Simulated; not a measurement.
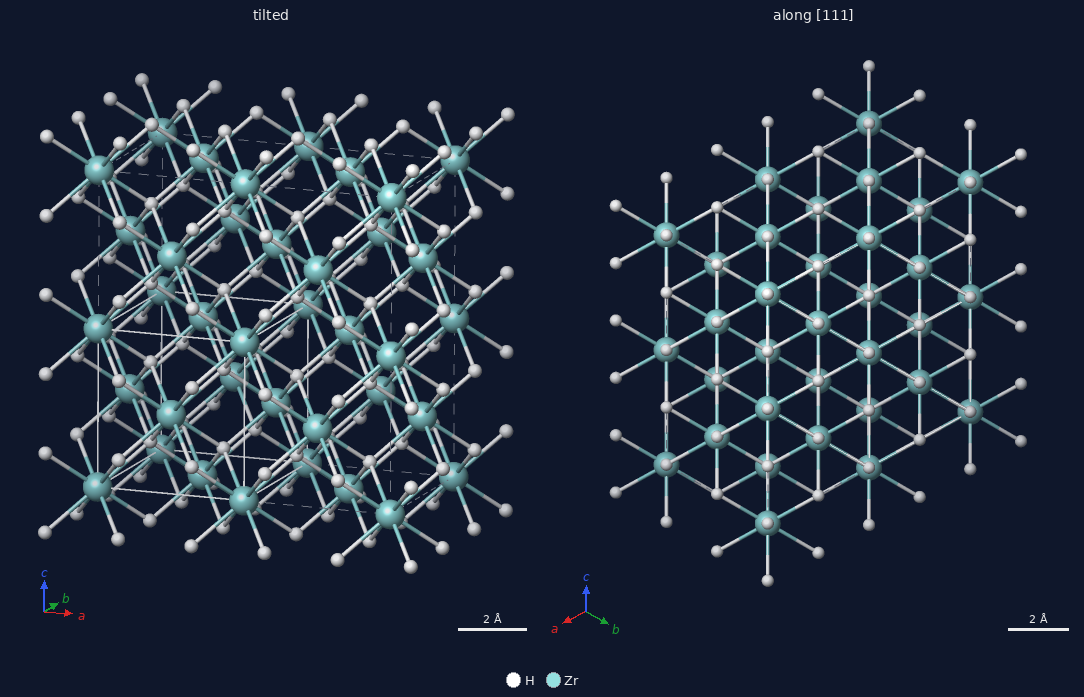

The image is a ball-and-stick drawing of a crystal, viewed slightly off an axis and along [111]. Shown are 2×1×2 repeats of the drawn cell (a repeat of the simulation cell), one of them outlined in solid lines. Some neighbours outside the box are added.

- Composition: ZrH$_{2}$.
- Strictly the space group is P-1 (No. 2, within 0.01 Å). It is a distorted form of a face-centred cubic structure, space group Fm-3m (No. 225) within 0.25 Å: fluorite (CaF₂ type).
- Cell content 4 Zr, 8 H; Z = 4.
- H is surrounded by four Zr in a tetrahedral arrangement at about 2.0 to 2.1 Å. Zr bonds to eight H in a cubic arrangement at about 2.0 to 2.1 Å. Some metal-metal contacts may not be counted.
- The bonds build a three-dimensional framework.

The structure comes from a structure listed in the Materials Project. Earlier steps of the study may have refined or changed the cell and positions. The program was used for an electronic-structure calculation on it.

Timing: the PBE single point behind this (3 atoms in its input) needed 7 s on one thread (processor not recorded). The command was `dft run input.yaml --threads 1 --pin off --max-ram 1331MiB --backend cpu --events-out ev --progress --plain --runs-dir out`. The program was a development build.
